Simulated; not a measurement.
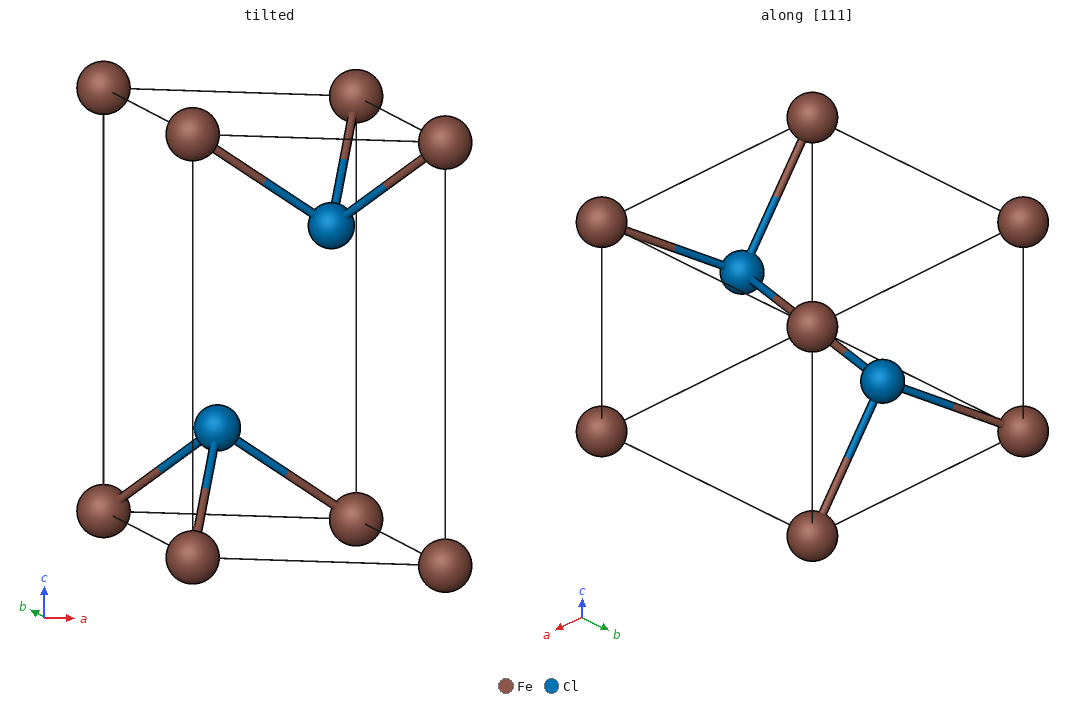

The image is a ball-and-stick drawing of a crystal, viewed slightly off an axis and along [111]. The conventional unit cell is outlined; an atom on or near a face, edge or corner is repeated at each equivalent position. Cell: a = 3.483 Å, b = 3.483 Å, c = 5.865 Å, α = 90.00°, β = 90.00°, γ = 120.00°.

The structure is one of FeCl$_{2}$. The structure has P-3m1 (No. 164) symmetry and a primitive hexagonal lattice. Among the common structure types it is cadmium iodide (CdI₂, 1T) type. With Z = 1, the cell contains 1 Fe, 2 Cl. Around each Fe lie six Cl in an octahedral arrangement at about 2.5 Å. The neighbours of Cl are three Fe in a trigonal pyramidal arrangement at about 2.5 Å. The contacts within bonding distance build FeCl2 layers parallel to (001).

The structure comes from a structure based on an entry of the Crystallography Open Database. This is the structure after a relaxation with DFT PBE+D3(BJ), scalar-relativistic, plane waves, PAW.

Timing: a run of the PBE+D3(BJ) cell relaxation behind this (3 atoms in its input) took 5.4 min of wall time on one thread (processor not recorded). The program was a development build.
